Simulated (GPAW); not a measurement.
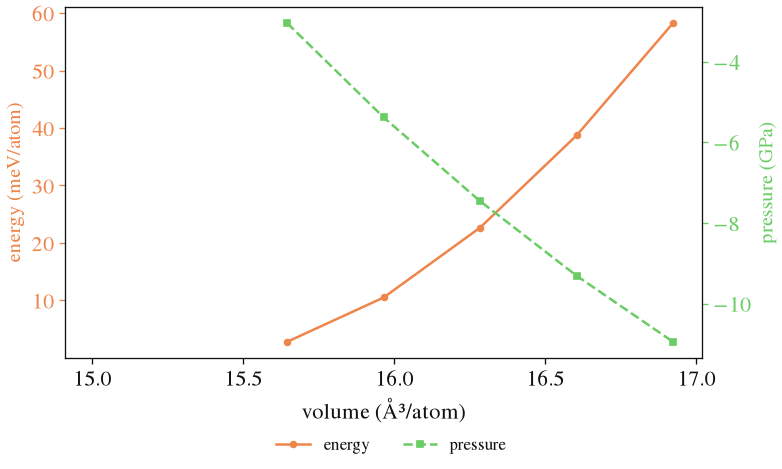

The figure shows the energy and pressure against volume for TiGe₂, space group Fddd (No. 70).

Structure:
```
CELL_PARAMETERS angstrom
0.00000 4.29700 4.43200
2.51500 0.00000 4.43200
2.51500 4.29700 0.00000
ATOMIC_POSITIONS crystal
Ge 0.91700 0.91700 0.58300
Ge 0.58300 0.58300 0.91700
Ge 0.33300 0.33300 0.66700
Ge 0.66700 0.66700 0.33300
Ti 0.25000 0.25000 0.25000
Ti 0.00000 0.00000 0.00000
```

Computed with GPAW 26.7.0: PAW DFT in plane waves, on a grid or in atomic orbitals, no spin polarisation; energies at scaled volumes of the given cell, shape and fractions fixed, counted from the fit's minimum, third-order Birch-Murnaghan fit. Level: LDA.

- k mesh: 5×5×5
- occupations: Fermi–Dirac
- smearing width: 0.05 eV
- potentials: GPAW PAW data sets (gpaw data 1.2.1)
- wave cutoff: 600 eV
- program settings: basis pw

The points at volume 15.01 Å³/atom and 15.33 Å³/atom are left out of the plot. What values does the calculation give there?

```json
{"volume (Å³/atom)": "15.01", "energy (meV/atom)": "2.79", "pressure (GPa)": "2.53"}
{"volume (Å³/atom)": "15.33", "energy (meV/atom)": "-0.01", "pressure (GPa)": "-0.42"}
```

Keep in mind: the atomic fractions, and in a volume scan the shape, are frozen while scaling, which makes layered, chain and framework solids too stiff.

The LDA equation of state behind this (6 atoms in its input) took 15 min of wall time on one thread of Arm Neoverse V1. The host was shared, so the time is rough.
